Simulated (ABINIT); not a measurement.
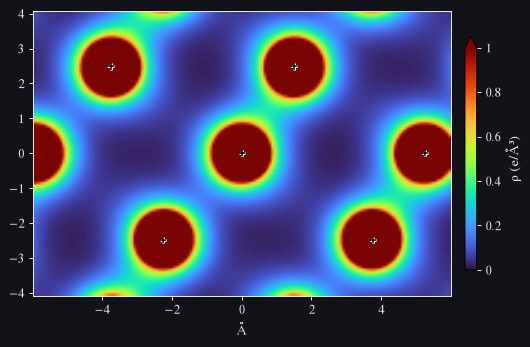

The valence charge density (pseudo) on a plane through atoms (crosses mark nuclei in the plane).

Theory: Kohn-Sham DFT of a periodic cell, PBE, JTH PAW PBE v2.0 (ABINIT 10.8.3).

Candidates:
A. MoS2, a = 3.16 Å, b = 3.16 Å, c = 6.41 Å, α = 75.74°, β = 75.74°, γ = 60.00°. Space group P1; not relaxed (largest force 1.2 eV/Å); computed pressure about 2 GPa in this cell.
B. GeSe, a = 5.62 Å, b = 5.62 Å, c = 5.62 Å, α = 90.00°, β = 90.00°, γ = 90.00°. Space group Fm-3m; a cell that goes back to a database of computed crystals (as listed there, or changed since), not necessarily the ambient phase.
C. Sb, a = 4.31 Å, b = 4.31 Å, c = 11.27 Å, α = 90.00°, β = 90.00°, γ = 120.00°. Space group R-3m; computed pressure about 3 GPa in this cell.

> Which system is this?

Candidate C: Sb on the (110) plane of the conventional cell, which holds Sb. Sb–Sb (2.91 Å): the density is about 0.35 e/Å³ at the midpoint.

Time and hardware: 3 timed runs behind this (PBE single point; inputs of 2 to 3 atoms) took 15 s to 24 min of wall time each, on one thread of various AMD EPYC and Arm Neoverse processors. Launch command: `abinit run.abi > log 2>&1`. The hosts were shared with other jobs.
